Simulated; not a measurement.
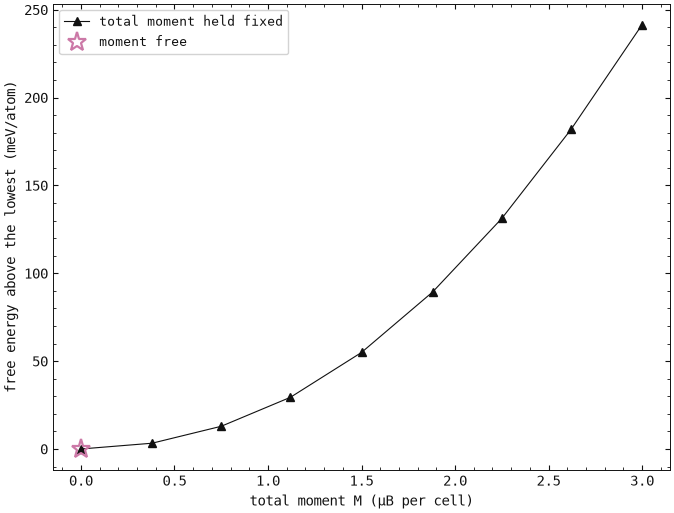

Fixed-spin-moment scan.
The run: YbGe2Ru2 (I4/mmm, 5 atoms in the cell), by DFT, PBE+U, PAW, plane waves, scalar-relativistic; cutoff 420 eV, 6×6×7 k-mesh, Fermi–Dirac smearing of 0.1 eV, collinear spins, U = 5.3 eV on Yb f.

Question: What does the curve say about the magnetic state?

Answer: Among the held moments the energy is lowest at M = 0 μB. The best free run ends at M = 0.0 μB, at or below every held value. Antiparallel orders weren't tried, and these are the states found from these starts; lower ones may exist.

Cost: 11 timed runs behind this (inputs of 5 atoms) took 18 to 47 s of wall time each (median 40 s), on 2 threads (processor not recorded). The program was a development build.
